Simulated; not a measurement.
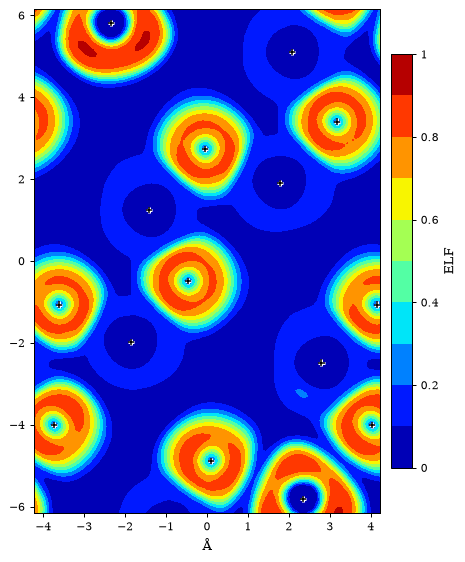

The electron localisation function on a plane through atoms (crosses mark nuclei in the plane).

All numbers below come from an electronic-structure code, DFT PBE, scalar-relativistic, plane waves, PAW.

Candidates:
A. BaZn$_{17}$O$_{18}$ (cell charge +1, with a compensating background) (cell with a defect), a = 7.76 Å, b = 7.76 Å, c = 7.76 Å, α = 78.63°, β = 78.63°, γ = 78.63°. Spin-polarised.
B. AlRu, a = 3.00 Å, b = 3.00 Å, c = 3.00 Å, α = 90.00°, β = 90.00°, γ = 90.00°. Space group Pm-3m; computed without spin polarisation.
C. Ti, a = 3.26 Å, b = 3.26 Å, c = 3.26 Å, α = 90.00°, β = 90.00°, γ = 90.00°. Space group Im-3m; computed without spin polarisation.

Question: Which candidate gave the map?

Answer: Candidate A: BaZn$_{17}$O$_{18}$ on the (101̄) plane of the calculation cell, which holds Ba, Zn and O. Ba–O (2.43 Å): the ELF is about 0.25 at the midpoint: no shared electron pair shows on this line. Zn–O (2.00 Å): the ELF peaks at about 0.85 in the valence shell of O, 0.6 Å from its nucleus, and is about 0.25 at the midpoint (no shared electron pair shows on this line).

Wall times: PBE cell relaxation (2 runs), 6.7 to 7 s each on 1 to 2 threads; PBE relaxation (36 atoms), 76 s on 4 threads. They ran on various AMD EPYC, Arm Neoverse and Intel Xeon processors. Each time covers all that its run computed. The hosts were shared with other jobs. The program was a development build.
